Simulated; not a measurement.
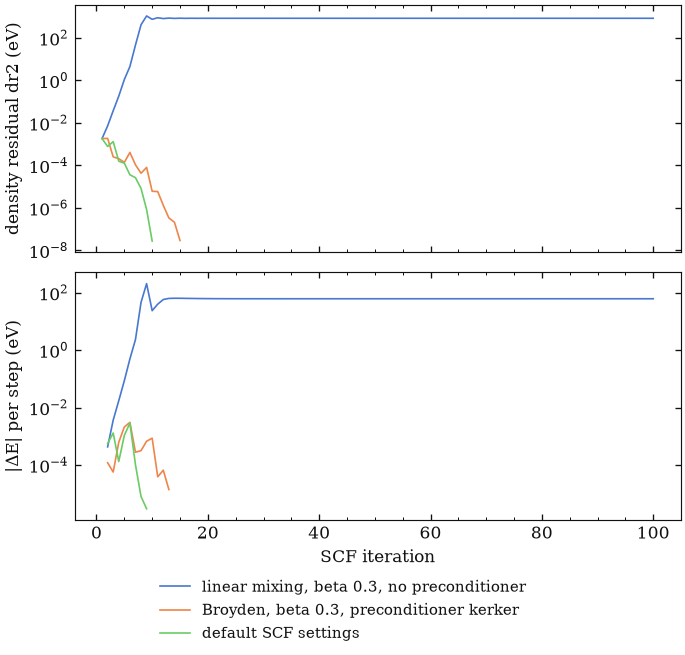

Convergence of one system under several settings.
System: TbSe (Fm-3m, 2 atoms in the cell).
Method: DFT, PBE, PAW, plane waves, scalar-relativistic; cutoff 420 eV, 6×6×6 k-mesh, Fermi–Dirac smearing of 0.05 eV, no spin polarisation.
All start from atomic densities corrected by a trained network.

Q: How did each run end?

A: “default SCF settings” converged in 10 iterations. “Broyden, beta 0.3, preconditioner kerker” converged in 15 iterations. “linear mixing, beta 0.3, no preconditioner” stopped unconverged after 100 (the residual grew by about 6 orders of magnitude and ended in a two-step oscillation).

Q: Which is quickest by iteration count?

A: “default SCF settings”, with 10 against 15 for the next.

The converged runs agree in energy within 1 meV per atom.

Time and hardware: 3 timed runs behind this (inputs of 2 atoms; 1 unconverged or failed) lasted 1.2 to 16 s of wall time each, on 2 threads of Arm Neoverse V1. The hosts were shared with other jobs. The program was a development build.
